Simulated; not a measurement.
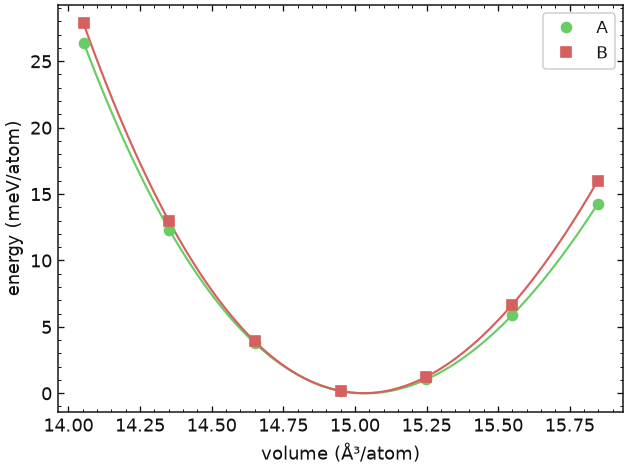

The figure compares two calculations of the energy against volume, each curve from its own zero. The first is for Si, space group I4_1/amd (No. 141).

The cell holds 2 atoms.

Method: plane-wave DFT, no spin polarisation; energies at scaled volumes of the given cell, shape and fractions fixed, counted from the fit's minimum, third-order Birch-Murnaghan fit. Level: PBEsol.

- k mesh: 11×11×11
- occupations: Fermi–Dirac
- smearing width: 0.05 eV
- potentials: built-in PAW
- wave cutoff: 420 eV
- density cutoff: 1680 eV

In the second, the level changes from PBEsol to PBE0. The second calculation uses k mesh 6×6×6.

**Which of A and B is the second calculation, and what did the change do?**

B. The equilibrium volume hardly changes (15.04 and 15.03 Å³/atom) and the bulk modulus rises from 116 to 126 GPa (+8.6 %).

For PBEsol, limits of the calculation: the atomic fractions, and in a volume scan the shape, are frozen while scaling, which makes layered, chain and framework solids too stiff.

For PBE0, limits of the calculation: coarse k mesh; the atomic fractions, and in a volume scan the shape, are frozen while scaling, which makes layered, chain and framework solids too stiff.

V0 and the bulk modulus come from third-order Birch–Murnaghan fits.

Wall time of the runs with 2 atoms in the input: PBEsol single point (7 runs), 2.8 to 3.8 s each; PBEsol equation of state, 23 s; PBE0 single point (7 runs), 28 to 35 s each; PBE0 equation of state, 3.7 min. They ran on 2 threads of Intel Xeon at 2.5 GHz (Skylake/Cascade Lake). The times give a sense of scale, and aren't a controlled comparison. The hosts were shared, and the program was a development build.
